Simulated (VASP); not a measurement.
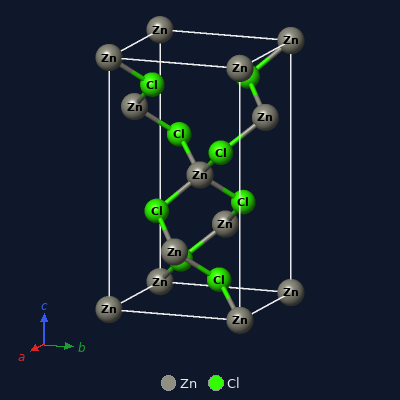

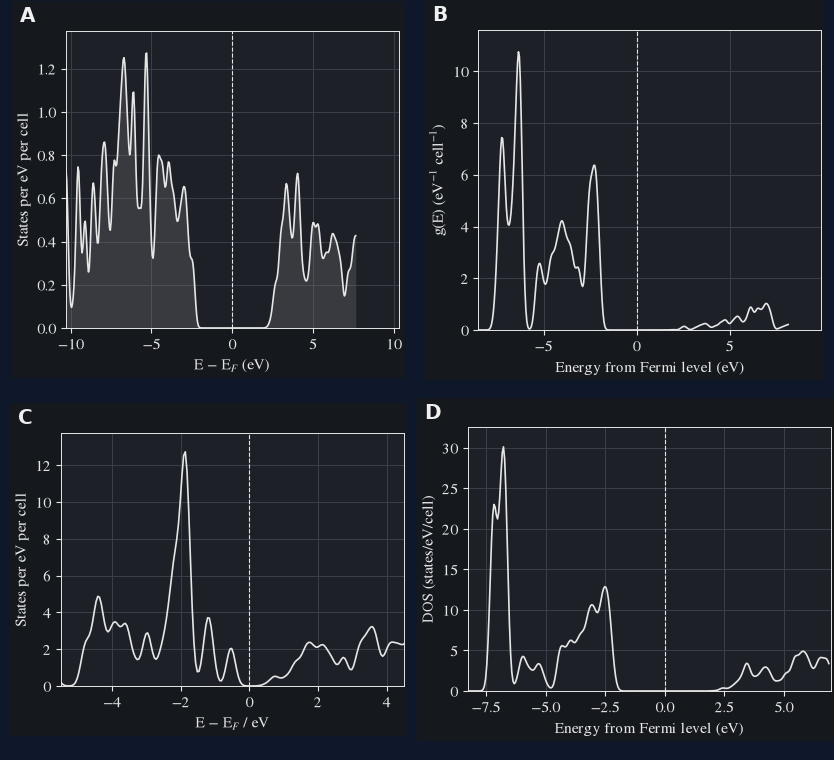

The first picture shows a structure, the second four computed total densities of states of different materials (energies from the Fermi level, put mid-gap where there is a gap; curves built from the levels of the k mesh are broadened by Gaussians of 0.3 to 0.4 eV). The structure was calculated with DFT, PBE, plane waves, PAW (VASP).

> Which plot belongs to the structure shown?

D. The structure is ZnCl₂, space group I-42d, 6 atoms in the cell, and the calculation gives a gap of 4.1 eV. The others: A is BN, space group R3m, 2 atoms in the cell, uniaxial (z) strain −2.1% (r2SCAN, gap 4.6 eV); B is CdF₂, space group R-3m, 3 atoms in the cell, fluorite type, epitaxial (111) strain −5.0% (r2SCAN, gap 3.8 eV); C is K₂PtC₂, space group P-3m1 (No. 164), 5 atoms in the cell (PBE, gap 1.0 eV).

Wall-clock times: PBE single point (2 runs, 5 to 6 atoms), 2 to 3.2 min each; r2SCAN single point (2 runs, 2 to 3 atoms), 3.2 to 3.7 min each. They ran on one MPI rank of Intel Xeon Platinum 8488C. Each time covers all that its run computed. The hosts were shared, so the times are rough.
